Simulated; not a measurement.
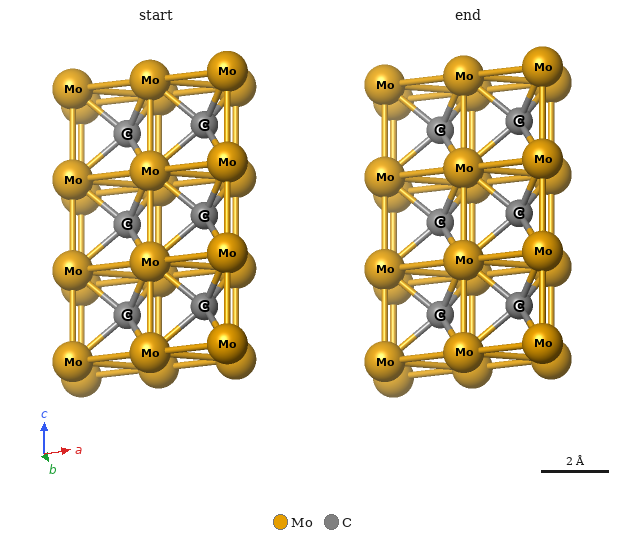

The structure of crystalline MoC (a generated structure, set up in P-6m2) (coarse preliminary run) before (left) and after (right) a relaxation, at one scale.

A ball-and-stick model of the cell of the calculation, repeated 2 × 1 × 3 with one cell outlined, seen from a free direction.

Case: W → Mo on all its sites, cell and atoms relaxed.

All numbers below come from an electronic-structure code, DFT PBE, scalar-relativistic, plane waves, PAW.

The input:
```yaml
crystal:
  lattice:
    - [2.8566250036, 0.0, 0.0]
    - [-1.4283125018, 2.4739098222, 0.0]
    - [0.0, 0.0, 2.7836780556]
  atoms:
    - { symbol: Mo, position: [0.0, 0.0, 0.0] }
    - { symbol: C, position: [0.6666666667, 0.3333333333, 0.5] }
basis:
  ecutwfc: 420
kpoints:
  mp_grid: { grid: [12, 12, 8] }
hamiltonian:
  xc: pbe
scf:
  occupations: { method: gaussian, width: 0.1 }
output:
  forces: true
  stress: true
  eigenvalues: true
relax:
  adjacent_minimum: "off"
  f_tol: 0.05
  max_steps: 60
  cell: { stress_tol: 0.5 }
```

Run as
```bash
dft run input.yaml --threads 1 --pin off --max-ram 2560MiB --backend cpu --events-out ev --progress --plain --runs-dir out
```

**Summarise the run.**

No atom moves by more than 0.005 Å relative to the cell. The volume changes by +5.7 %, with a = b 2.857 → 2.916 Å (+2.1 %), c 2.784 → 2.825 Å (+1.5 %). Near-neighbour distances that change, for instance: Mo1–Mo1 2.857 → 2.916 Å, Mo1–Mo1 (another image) 2.784 → 2.825 Å, Mo1–C2 2.158 → 2.198 Å. The space group stays P-6m2 (No. 187). After 3 accepted moves (4 points after the start) the energy has fallen by 36.8 meV per atom. All forces vanish by symmetry, so only the cell relaxes. Pressure: 21.84 GPa at the start and 0.03 GPa at the end. At 1 point the geometry stayed and the basis and grid were re-selected for the new cell (energy shift of 1.2 meV per atom at most each time).

The PBE cell relaxation behind this (2 atoms in its input) took 7 s of wall time on one thread of Intel Xeon 6975P-C (Granite Rapids), with a peak memory of 0.38 GiB. The host was shared, so the time is rough. The program was a development build.
